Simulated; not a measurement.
Convergence test: the plane-wave cutoff (density cutoff scaled with it) is varied and all else is held.
MgTl (Pm-3m, 2 atoms in the cell); the program, DFT, PBE, PAW with the program's default frozen-core files, scalar-relativistic; 10×10×10 k-mesh, Fermi–Dirac smearing of 0.08 eV.
ΔE is the free energy less its value at the largest setting, 600 eV.
Dashed lines or grey bands mark the tolerance: 1 meV/atom.
Values: 150 eV, 200 eV, 300 eV, 500 eV and 600 eV.

**How do the results converge (to 1 meV/atom)?**

The free energy is within 1 meV/atom of the largest setting's value from 500 eV on. It is off by 20000 meV/atom at 150 eV, 3300 meV/atom at 200 eV and 38 meV/atom at 300 eV (always above it). The smaller bases give higher energies, which fall towards the limit as the basis grows.

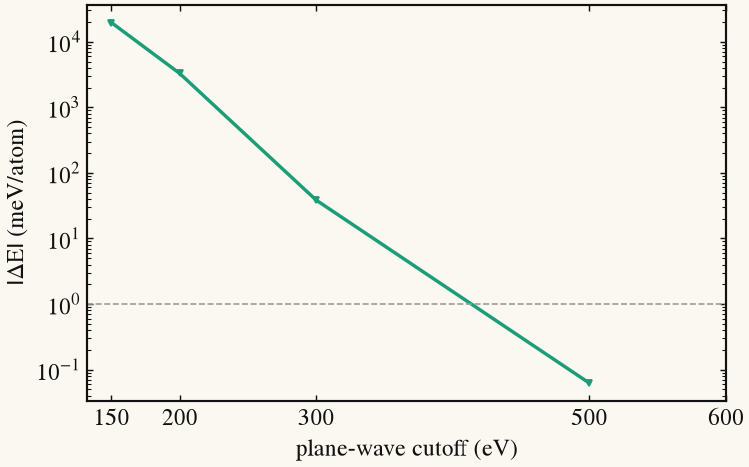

Timing: 5 timed runs behind this (inputs of 2 atoms) took 1.8 to 2.9 s of wall time each (median 2 s), on one thread (processor not recorded). The program was a development build.
